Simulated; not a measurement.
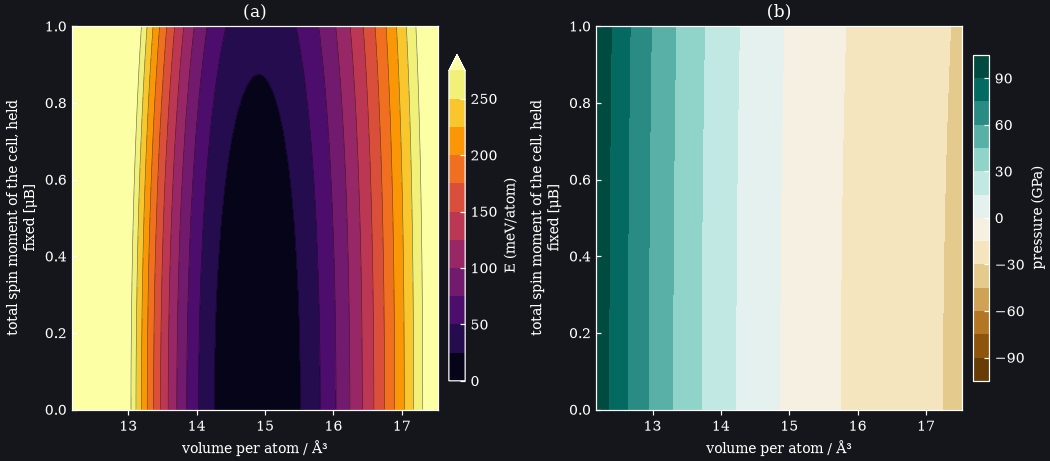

Pt (P6_3/mmc, No. 194; 2 atoms in the cell). 
- The energy is mapped over volume and a fixed ferromagnetic moment.
- First axis: volume per atom. Second axis: total spin moment of the cell, held fixed.
- Nothing is relaxed (shape and fractional coordinates fixed).
- The scan uses a 9 × 11 grid.
- Points are written as (first, second).
- Energies are in meV/atom, from the lowest grid point.
- The moment is held fixed and parallel; antiferromagnetic orders weren't tried.
- Level of theory: DFT LDA, scalar-relativistic, plane waves, PAW. Settings: cutoff 420 eV, k-mesh 21×21×10 in the order of the run's cell vectors, gaussian smearing 0.15 eV.

Panel (a) is the energy; panel (b) is the computed pressure, in GPa.

In the figure: filled contours, one colour for all values above the top of the scale. Between grid points the surface is interpolated.

How does the pressure vary over the map, and what is it at the lowest grid point?

It runs from −32 GPa at (17.53 Å³, 0.0 μB) to 103 GPa at (12.18 Å³, 1.0 μB). At the lowest grid point, (14.85 Å³, 0.0 μB), it is 0 GPa. That point lies on the edge of the scan.

```tsv
second ↓, first →	12.18	12.85	13.52	14.19	14.85	15.52	16.19	16.86	17.53
1.0	103	66	38	17	1	−11	−20	−26	−31
0.9	103	66	38	17	1	−11	−20	−26	−31
0.8	102	66	38	17	1	−11	−20	−27	−31
0.7	102	65	38	17	1	−11	−20	−27	−31
0.6	102	65	37	16	1	−11	−20	−27	−32
0.5	102	65	37	16	0	−11	−20	−27	−32
0.4	101	65	37	16	0	−12	−20	−27	−32
0.3	101	65	37	16	0	−12	−20	−27	−32
0.2	101	64	37	16	0	−12	−21	−27	−32
0.1	101	64	37	16	0	−12	−21	−27	−32
0.0	101	64	37	16	0	−12	−21	−27	−32
```

PAW datasets: the set soft_1.

The run behind this (2 atoms in its input) took 8.7 min on 2 threads of Intel Xeon 6975P-C (Granite Rapids). The command was `dft run input.yaml --threads 2 --pin off --max-ram 4096MiB --backend cpu --events-out ev --progress --plain --runs-dir out`. The host was shared, so the time is rough. The program was a development build.
